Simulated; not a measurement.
Ti (1 atom in the cell), run with an electronic-structure code.

```
crystal:
  lattice:
    - [0.0, 2.0954589382, 2.0954589382]
    - [2.0954589382, 0.0, 2.0954589382]
    - [2.0954589382, 2.0954589382, 0.0]
  atoms:
    - { symbol: Ti, position: [0.0, 0.0, 0.0] }
basis:
  ecutwfc: 500
kpoints:
  mp_grid: { grid: [1, 1, 1] }
hamiltonian:
  xc: r2scan
scf:
  occupations: { method: gaussian, width: 0.1 }
  max_iter: 60
output:
  forces: true
  eigenvalues: true
  stress: true
```

Run as:
```bash
dft run input.yaml --threads 1 --pin off --max-ram 2560MiB --backend cpu --events-out ev --progress --plain --runs-dir out
```

> How does the iteration go?

It converged, after 6 iterations. The residual falls at every step. The input holds a fault (one k-point for a small cell). The SCF closed all the same, which doesn't make the results meaningful for the real system.

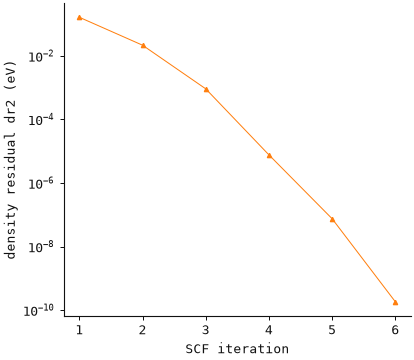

SCF iterations of a calculation: density residual dr2. The starting density is a sum of atomic densities corrected by a trained network.
